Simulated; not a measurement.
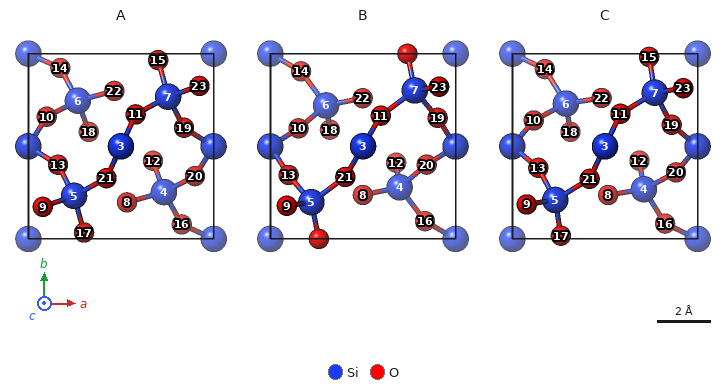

3 geometries from one relaxation of a defect cell of composition Si$_{7}$O$_{16}$ (cell charge −4), in shuffled order. The picture is a ball-and-stick view of the cell of the calculation, seen along the c axis.

Method: DFT PBE, scalar-relativistic, plane waves, PAW. Settings: plane-wave cutoff 420 eV; k-point mesh 2 × 2 × 2; occupations gaussian; smearing width 0.02 eV; mesh shifted by (0.5, 0.5, 0.5); collinear spin; atoms relaxed in a fixed cell; force threshold 0.03 eV/Å; at most 40 steps.

Put them in the order of the run, from the start to the converged end.

Answer. A, C, B. They are steps 0, 2, 7, at +2.222 eV per cell of the calculation, +0.112 eV per cell of the calculation relative to the last. After 6 accepted moves (7 points after the start) the energy has fallen by 2.222 eV per cell of the calculation. The largest force component goes from 4.8 to 0.016 eV/Å. 1 step only repeated the SCF at the same geometry. The largest moves, 0.59 Å, are those of O atoms. By element the largest moves are O 0.59 Å, Si 0.31 Å. The cell stays as it was. Among the contacts that change: O–Si 1.641 → 1.545 Å, O–Si 1.617 → 1.545 Å, O–Si 1.634 → 1.681 Å, O–Si 1.651 → 1.689 Å. Among the angles between lasting bonds that change: Si–O–Si 154.5° → 174.2°, Si–O–Si 154.8° → 173.3°, Si–O–Si 143.1° → 133.7°. The program noted that the starting moments weren't kept. Cost: 46 s on 8 threads of Arm Neoverse V1, on a shared host, peak memory 1.4 GiB.

Limits of the set-up: the periodic images lie only 7.1 Å apart, so the values are limited by the cell's size; the cell is charged, on a uniform background, and energies carry no finite-size correction.
